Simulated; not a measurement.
**Run report: NaBi, geometry relaxation (part 2 of 3)**

NaBi (P4/mmm, 2 atoms in the cell); DFT, PBEsol, plane waves, PAW; cutoff 200 eV, 12×12×10 k-mesh, Gaussian smearing of 0.1 eV. The structure derives from a Materials Project entry. The run did not end well. The settings are looser than a standard set-up, so the numbers are not reference values.

Geometry of the input (Å; fractional positions):
```
3.4052  0.0000  0.0000
0.0000  3.4052  0.0000
0.0000  0.0000  4.8671
Bi 0.0000  0.0000  0.0000
Na 0.5000  0.5000  0.5000
```

**The program's output, continued**
```
relax step  26: F+E_penalty+E_count = -13706.62744982 eV  Δ(F+E_penalty+E_count) = +3.585e-3 eV  max|allowed force component| = 1.823e-28 eV/Å  Δτ_max = 0.0000 Å  P = -0.001 GPa  Ω = 56.614 Å³  energy of the carried Pulay correction = -9.542e-3 eV  (6 SCF iters, dr2 threshold 8.52e-9 eV, accepted)
SCF 27 converged in 6 iterations: F = -13706.638398 eV  dr2 = 5.21e-12
relax step  27: F+E_penalty+E_count = -13706.63839827 eV  Δ(F+E_penalty+E_count) = -1.095e-2 eV  max|allowed force component| = 2.267e-28 eV/Å  Δτ_max = 0.0000 Å  P = +0.096 GPa  Ω = 56.614 Å³  stress off target by 3.66e-1 GPa  SCF on the basis re-selected at this cell (its energy is not comparable with the rows above)  (6 SCF iters)
SCF 28 converged in 3 iterations: F = -13706.630835 eV  dr2 = 3.22e-8
relax step  28: F+E_penalty+E_count = -13706.63083528 eV  Δ(F+E_penalty+E_count) = +7.563e-3 eV  max|allowed force component| = 1.272e-29 eV/Å  Δτ_max = 0.0000 Å  P = +0.036 GPa  Ω = 56.620 Å³  energy of the carried Pulay correction = -7.588e-3 eV  (3 SCF iters, dr2 threshold 2.00e-7 eV, accepted)
SCF 29 converged in 6 iterations: F = -13706.641436 eV  dr2 = 1.21e-11
relax step  29: F+E_penalty+E_count = -13706.64143618 eV  Δ(F+E_penalty+E_count) = -1.060e-2 eV  max|allowed force component| = 1.262e-29 eV/Å  Δτ_max = 0.0000 Å  P = +0.084 GPa  Ω = 56.620 Å³  stress off target by 3.65e-1 GPa  SCF on the basis re-selected at this cell (its energy is not comparable with the rows above)  (6 SCF iters)
SCF 30 converged in 3 iterations: F = -13706.632213 eV  dr2 = 3.46e-8
relax step  30: F+E_penalty+E_count = -13706.63221322 eV  Δ(F+E_penalty+E_count) = +9.223e-3 eV  max|allowed force component| = 1.405e-28 eV/Å  Δτ_max = 0.0000 Å  P = +0.023 GPa  Ω = 56.628 Å³  energy of the carried Pulay correction = -9.250e-3 eV  (3 SCF iters, dr2 threshold 2.00e-7 eV, accepted)
SCF 31 converged in 7 iterations: F = -13706.637331 eV  dr2 = 4.19e-12
relax step  31: F+E_penalty+E_count = -13706.63733127 eV  Δ(F+E_penalty+E_count) = -5.118e-3 eV  max|allowed force component| = 2.018e-28 eV/Å  Δτ_max = 0.0000 Å  P = +0.094 GPa  Ω = 56.628 Å³  stress off target by 4.05e-1 GPa  SCF on the basis re-selected at this cell (its energy is not comparable with the rows above)  (7 SCF iters)
SCF 32 converged in 3 iterations: F = -13706.624917 eV  dr2 = 4.55e-8
relax step  32: F+E_penalty+E_count = -13706.62491716 eV  Δ(F+E_penalty+E_count) = +1.241e-2 eV  max|allowed force component| = 3.353e-30 eV/Å  Δτ_max = 0.0000 Å  P = -0.068 GPa  Ω = 56.639 Å³  energy of the carried Pulay correction = -1.245e-2 eV  (3 SCF iters, dr2 threshold 2.00e-7 eV, accepted)
SCF 33 converged in 4 iterations: F = -13706.630355 eV  dr2 = 5.31e-9
relax step  33: F+E_penalty+E_count = -13706.63035525 eV  Δ(F+E_penalty+E_count) = -5.438e-3 eV  max|allowed force component| = 1.972e-31 eV/Å  Δτ_max = 0.0000 Å  P = +0.004 GPa  Ω = 56.634 Å³  energy of the carried Pulay correction = -7.008e-3 eV  (4 SCF iters, dr2 threshold 1.75e-8 eV, accepted)
SCF 34 converged in 6 iterations: F = -13706.631957 eV  dr2 = 1.41e-11
relax step  34: F+E_penalty+E_count = -13706.63195739 eV  Δ(F+E_penalty+E_count) = -1.602e-3 eV  max|allowed force component| = 4.930e-32 eV/Å  Δτ_max = 0.0000 Å  P = +0.107 GPa  Ω = 56.634 Å³  stress off target by 4.03e-1 GPa  SCF on the basis re-selected at this cell (its energy is not comparable with the rows above)  (6 SCF iters)
SCF 35 converged in 3 iterations: F = -13706.623529 eV  dr2 = 3.70e-8
relax step  35: F+E_penalty+E_count = -13706.62352896 eV  Δ(F+E_penalty+E_count) = +8.428e-3 eV  max|allowed force component| = 7.494e-30 eV/Å  Δτ_max = 0.0000 Å  P = -0.002 GPa  Ω = 56.642 Å³  energy of the carried Pulay correction = -8.458e-3 eV  (3 SCF iters, dr2 threshold 2.00e-7 eV, accepted)
SCF 36 converged in 7 iterations: F = -13706.632974 eV  dr2 = 1.56e-12
relax step  36: F+E_penalty+E_count = -13706.63297352 eV  Δ(F+E_penalty+E_count) = -9.445e-3 eV  max|allowed force component| = 9.491e-30 eV/Å  Δτ_max = 0.0000 Å  P = +0.087 GPa  Ω = 56.642 Å³  stress off target by 3.12e-1 GPa  SCF on the basis re-selected at this cell (its energy is not comparable with the rows above)  (7 SCF iters)
SCF 37 converged in 3 iterations: F = -13706.626281 eV  dr2 = 2.67e-8
relax step  37: F+E_penalty+E_count = -13706.62628134 eV  Δ(F+E_penalty+E_count) = +6.692e-3 eV  max|allowed force component| = 1.578e-29 eV/Å  Δτ_max = 0.0000 Å  P = +0.036 GPa  Ω = 56.648 Å³  energy of the carried Pulay correction = -6.710e-3 eV  (3 SCF iters, dr2 threshold 2.00e-7 eV, accepted)
SCF 38 converged in 6 iterations: F = -13706.637441 eV  dr2 = 9.66e-12
relax step  38: F+E_penalty+E_count = -13706.63744064 eV  Δ(F+E_penalty+E_count) = -1.116e-2 eV  max|allowed force component| = 1.617e-29 eV/Å  Δτ_max = 0.0000 Å  P = +0.059 GPa  Ω = 56.648 Å³  stress off target by 1.45e-1 GPa  SCF on the basis re-selected at this cell (its energy is not comparable with the rows above)  (6 SCF iters)
SCF 39 converged in 3 iterations: F = -13706.632450 eV  dr2 = 1.75e-8
relax step  39: F+E_penalty+E_count = -13706.63245010 eV  Δ(F+E_penalty+E_count) = +4.991e-3 eV  max|allowed force component| = 1.578e-29 eV/Å  Δτ_max = 0.0000 Å  P = +0.025 GPa  Ω = 56.652 Å³  energy of the carried Pulay correction = -4.994e-3 eV  (3 SCF iters, dr2 threshold 5.23e-8 eV, accepted)
SCF 40 converged in 10 iterations: F = -13706.632450 eV  dr2 = 1.11e-13
relax step  40: F+E_penalty+E_count = -13706.63245010 eV  Δ(F+E_penalty+E_count) = -5.883e-9 eV  max|allowed force component| = 1.270e-29 eV/Å  Δτ_max = 0.0000 Å  P = +0.079 GPa  Ω = 56.652 Å³  stress off target by 1.96e-1 GPa  SCF on the basis re-selected at this cell (its energy is not comparable with the rows above)  (10 SCF iters)
SCF 41 converged in 3 iterations: F = -13706.616105 eV  dr2 = 2.84e-8
relax step  41: F+E_penalty+E_count = -13706.61610460 eV  Δ(F+E_penalty+E_count) = +1.635e-2 eV  max|allowed force component| = 3.205e-30 eV/Å  Δτ_max = 0.0000 Å  P = -0.138 GPa  Ω = 56.667 Å³  energy of the carried Pulay correction = -1.635e-2 eV  (3 SCF iters, dr2 threshold 9.62e-8 eV, accepted)
SCF 42 converged in 3 iterations: F = -13706.626873 eV  dr2 = 4.10e-8
relax step  42: F+E_penalty+E_count = -13706.62687291 eV  Δ(F+E_penalty+E_count) = -1.077e-2 eV  max|allowed force component| = 1.292e-29 eV/Å  Δτ_max = 0.0000 Å  P = +0.005 GPa  Ω = 56.657 Å³  energy of the carried Pulay correction = -5.583e-3 eV  (3 SCF iters, dr2 threshold 5.48e-8 eV, accepted)
SCF 43 converged in 7 iterations: F = -13706.642520 eV  dr2 = 6.14e-12
relax step  43: F+E_penalty+E_count = -13706.64251967 eV  Δ(F+E_penalty+E_count) = -1.565e-2 eV  max|allowed force component| = 3.353e-30 eV/Å  Δτ_max = 0.0000 Å  P = +0.019 GPa  Ω = 56.657 Å³  stress off target by 1.15e-1 GPa  SCF on the basis re-selected at this cell (its energy is not comparable with the rows above)  (7 SCF iters)
basis re-selected at this cell: Δ(F+E_penalty+E_count) = -1.565e-2 eV, ΔP = +0.014 GPa vs the last step (what re-selecting the basis moved, of the pressure what is left beyond the Pulay correction that the steps carried, after the strain that the cell walked since its last selection, with what the two solves' SCF thresholds leave and, on support functions, any second-order correction that the steps lacked; it is no measure of the basis error at this ecutwfc). This SCF's stress stands 1.15e-1 GPa from its target on what of the cell is left free (relax.cell.stress_tol is 5.00e-2 GPa) and its largest allowed force component is 3.35e-30 eV/Å (relax.f_tol is 5.00e-3 eV/Å): not within both, so this SCF does not close the relaxation
Crystal: 2 atoms, lattice volume = 56.659 Å³
iter 1 solved again at ethr=2.68e-9 eV; its pass at ethr=3.10e-3 eV (dr2=6.43e-7 eV) is discarded
SCF iter   1: F=—  HF=-13706.640008 eV  |F-HF|=—  |Δ(HF+E_count)|=         —  Δρ=3.15e-5  dr2=6.01e-7  ethr=2.68e-9  ⟨swp⟩=2.2  Hψ=17746  notcnv=0
preconditioner: auto → Kerker (q_TF=auto, 2.364 Å⁻¹)  [metal: Δε(μ)=0.073 eV  Ē_g=16.832 eV  σ=0.100 eV  W_gap=0.38  n_scr=14 (ndim 8)  ℏωp=12.0 eV  f_vac=0.000  D(μ)=0.66/eV (n_scr^D=2)]
SCF iter   2: F=—  HF=-13706.640369 eV  |F-HF|=—  |Δ(HF+E_count)|=   3.61e-4  Δρ=1.49e-5  dr2=5.21e-8  ethr=2.50e-9  ⟨swp⟩=2.0  Hψ=6728  notcnv=0
SCF iter   3: F=-13706.640369 eV  HF=-13706.640369 eV  |F-HF|=1.28e-8  |Δ(HF+E_count)|=   2.28e-8  Δρ=8.48e-6  dr2=1.91e-8  ethr=1.39e-10  ⟨swp⟩=4.6  Hψ=18052  notcnv=0
SCF 44 converged in 3 iterations: F = -13706.640369 eV  dr2 = 1.91e-8
relax step  44: F+E_penalty+E_count = -13706.64036910 eV  Δ(F+E_penalty+E_count) = +2.151e-3 eV  max|allowed force component| = 1.223e-29 eV/Å  Δτ_max = 0.0000 Å  P = -0.007 GPa  Ω = 56.659 Å³  energy of the carried Pulay correction = -2.154e-3 eV  (3 SCF iters, dr2 threshold 3.33e-8 eV, accepted)
iter 1 solved again at ethr=2.86e-9 eV; its pass at ethr=3.10e-3 eV (dr2=6.85e-7 eV) is discarded
SCF iter   1: F=—  HF=-13706.645884 eV  |F-HF|=—  |Δ(HF+E_count)|=         —  Δρ=2.17e-5  dr2=4.46e-7  ethr=2.86e-9  ⟨swp⟩=3.0  Hψ=30846  notcnv=0
SCF iter   2: F=—  HF=-13706.646246 eV  |F-HF|=—  |Δ(HF+E_count)|=   3.61e-4  Δρ=2.15e-5  dr2=1.16e-7  ethr=1.86e-9  ⟨swp⟩=2.0  Hψ=6728  notcnv=0
SCF iter   3: F=—  HF=-13706.646246 eV  |F-HF|=—  |Δ(HF+E_count)|=   4.84e-8  Δρ=1.19e-5  dr2=4.33e-8  ethr=4.83e-10  ⟨swp⟩=2.0  Hψ=5180  notcnv=0
SCF iter   4: F=—  HF=-13706.646246 eV  |F-HF|=—  |Δ(HF+E_count)|=   1.32e-8  Δρ=3.06e-6  dr2=7.25e-9  ethr=1.80e-10  ⟨swp⟩=2.0  Hψ=5361  notcnv=0
SCF iter   5: F=—  HF=-13706.646246 eV  |F-HF|=—  |Δ(HF+E_count)|=  5.28e-10  Δρ=1.84e-6  dr2=2.76e-9  ethr=3.02e-11  ⟨swp⟩=1.0  Hψ=4704  notcnv=0
SCF iter   6: F=—  HF=-13706.646246 eV  |F-HF|=—  |Δ(HF+E_count)|=  6.80e-10  Δρ=8.89e-7  dr2=6.98e-10  ethr=1.15e-11  ⟨swp⟩=1.0  Hψ=4704  notcnv=0
SCF iter   7: F=—  HF=-13706.646246 eV  |F-HF|=—  |Δ(HF+E_count)|=  1.71e-10  Δρ=3.05e-7  dr2=8.70e-11  ethr=2.91e-12  ⟨swp⟩=1.0  Hψ=4704  notcnv=0
```

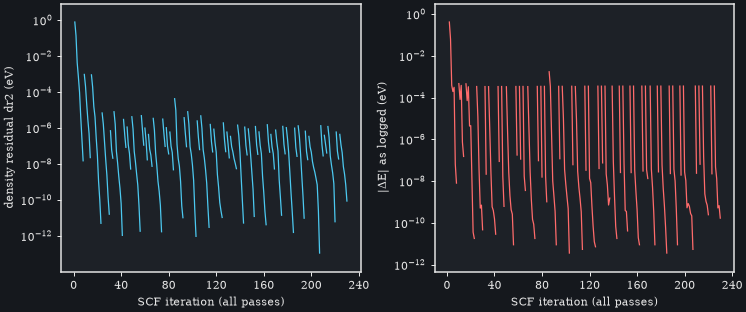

**Figure 1.** Convergence of the self-consistent field: density residual dr2 and size of the energy change against the SCF iteration. Dotted lines part the SCF passes that the log prints in full.

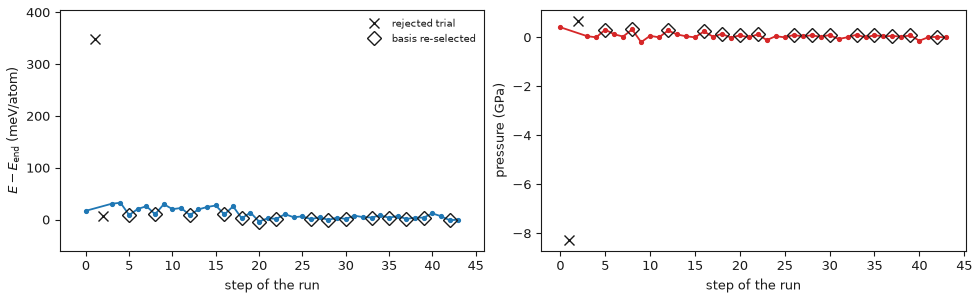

**Figure 2.** Progress of the relaxation, step by step (the first geometry is step 0 here and step 1 in the log).

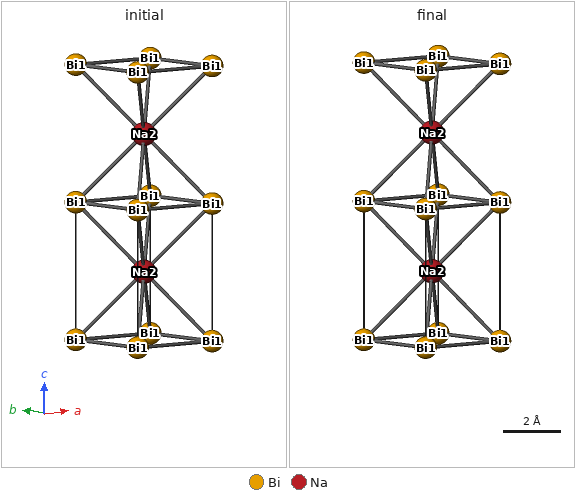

**Figure 3.** Before (left) and after (right) the relaxation, at one scale (ball-and-stick view of the cell of the calculation, repeated 1 × 1 × 2, seen at an oblique angle). The run was cut off at its time limit before it had confirmed the relaxation, so the last structure need not be the relaxed one. Over 28 geometry steps the energy falls by 17.1 meV per atom. All forces vanish by symmetry, so only the cell relaxes. The pressure goes from 0.41 to −0.01 GPa. The line search rejected the trial steps at points 1, 2 (counted from 0) and went back. 15 further SCFs at an unchanged geometry re-selected the plane-wave basis for the new cell. The atoms keep their places relative to the cell (all moves are under 0.005 Å). Cell: a = b 3.405 → 3.399 Å (−0.2 %), c 4.867 → 4.904 Å (+0.8 %). Volume +0.4 %. Distances before and after: Bi1–Na2 3.423 → 3.434 Å, Bi1–Bi1 3.405 → 3.399 Å, Na2–Na2 3.405 → 3.399 Å. The space group stays P4/mmm (No. 123). The energy change given includes the shifts at the re-selections in mid-walk, which come without any move. (Atoms are counted from 1 in the order of the input.)

**Trajectory as extended XYZ (Å, eV, eV/Å), 44 frames, from step=1 to step=44**
```
2
Lattice="3.4052 0.0000 0.0000 0.0000 3.4052 0.0000 0.0000 0.0000 4.8671" Properties=species:S:1:pos:R:3:forces:R:3 step=1 energy=-13706.60609 pressure_GPa=0.41
Bi    0.0000    0.0000    0.0000    0.0000   0.0000   0.0000
Na    1.7026    1.7026    2.4336    0.0000   0.0000   0.0000
2
Lattice="3.4032 0.0000 0.0000 0.0000 3.4032 0.0000 0.0000 0.0000 4.9212" Properties=species:S:1:pos:R:3:forces:R:3 step=2 energy=-13705.94367 pressure_GPa=-8.26 accepted=F
Bi    0.0000    0.0000    0.0000    0.0000   0.0000   0.0000
Na    1.7016    1.7016    2.4606    0.0000   0.0000   0.0000
2
Lattice="3.4027 0.0000 0.0000 0.0000 3.4027 0.0000 0.0000 0.0000 4.8730" Properties=species:S:1:pos:R:3:forces:R:3 step=3 energy=-13706.62428 pressure_GPa=0.67 accepted=F
Bi    0.0000    0.0000    0.0000    0.0000   0.0000   0.0000
Na    1.7013    1.7013    2.4365    0.0000   0.0000   0.0000
2
Lattice="3.4049 0.0000 0.0000 0.0000 3.4049 0.0000 0.0000 0.0000 4.8700" Properties=species:S:1:pos:R:3:forces:R:3 step=4 energy=-13706.57865 pressure_GPa=0.05
Bi    0.0000    0.0000    0.0000    0.0000   0.0000   0.0000
Na    1.7025    1.7025    2.4350    0.0000   0.0000   0.0000
2
Lattice="3.4047 0.0000 0.0000 0.0000 3.4047 0.0000 0.0000 0.0000 4.8710" Properties=species:S:1:pos:R:3:forces:R:3 step=5 energy=-13706.57517 pressure_GPa=0.00
Bi    0.0000    0.0000    0.0000    0.0000   0.0000   0.0000
Na    1.7023    1.7023    2.4355    0.0000   0.0000   0.0000
2
Lattice="3.4047 0.0000 0.0000 0.0000 3.4047 0.0000 0.0000 0.0000 4.8710" Properties=species:S:1:pos:R:3:forces:R:3 step=6 energy=-13706.62239 pressure_GPa=0.31
Bi    0.0000    0.0000    0.0000    0.0000   0.0000   0.0000
Na    1.7023    1.7023    2.4355    0.0000   0.0000   0.0000
2
Lattice="3.4041 0.0000 0.0000 0.0000 3.4041 0.0000 0.0000 0.0000 4.8745" Properties=species:S:1:pos:R:3:forces:R:3 step=7 energy=-13706.59883 pressure_GPa=0.12
Bi    0.0000    0.0000    0.0000    0.0000   0.0000   0.0000
Na    1.7020    1.7020    2.4373    0.0000   0.0000   0.0000
2
Lattice="3.4042 0.0000 0.0000 0.0000 3.4042 0.0000 0.0000 0.0000 4.8749" Properties=species:S:1:pos:R:3:forces:R:3 step=8 energy=-13706.58838 pressure_GPa=0.03
Bi    0.0000    0.0000    0.0000    0.0000   0.0000   0.0000
Na    1.7021    1.7021    2.4374    0.0000   0.0000   0.0000
2
Lattice="3.4042 0.0000 0.0000 0.0000 3.4042 0.0000 0.0000 0.0000 4.8749" Properties=species:S:1:pos:R:3:forces:R:3 step=9 energy=-13706.61952 pressure_GPa=0.32
Bi    0.0000    0.0000    0.0000    0.0000   0.0000   0.0000
Na    1.7021    1.7021    2.4374    0.0000   0.0000   0.0000
2
Lattice="3.4039 0.0000 0.0000 0.0000 3.4039 0.0000 0.0000 0.0000 4.8786" Properties=species:S:1:pos:R:3:forces:R:3 step=10 energy=-13706.58050 pressure_GPa=-0.20
Bi    0.0000    0.0000    0.0000    0.0000   0.0000   0.0000
Na    1.7020    1.7020    2.4393    0.0000   0.0000   0.0000
2
Lattice="3.4035 0.0000 0.0000 0.0000 3.4035 0.0000 0.0000 0.0000 4.8784" Properties=species:S:1:pos:R:3:forces:R:3 step=11 energy=-13706.59982 pressure_GPa=0.06
Bi    0.0000    0.0000    0.0000    0.0000   0.0000   0.0000
Na    1.7018    1.7018    2.4392    0.0000   0.0000   0.0000
```

Run time: the run behind this (2 atoms in its input) was stopped at its time limit after 68 s of wall time on 2 threads of Arm Neoverse V2, with a peak memory of 0.35 GiB. The command was `dft run input.yaml --threads 2 --pin off --max-ram 5632MiB --backend cpu --events-out ev --progress --plain --runs-dir out`. The host was shared, and the program was a development build.
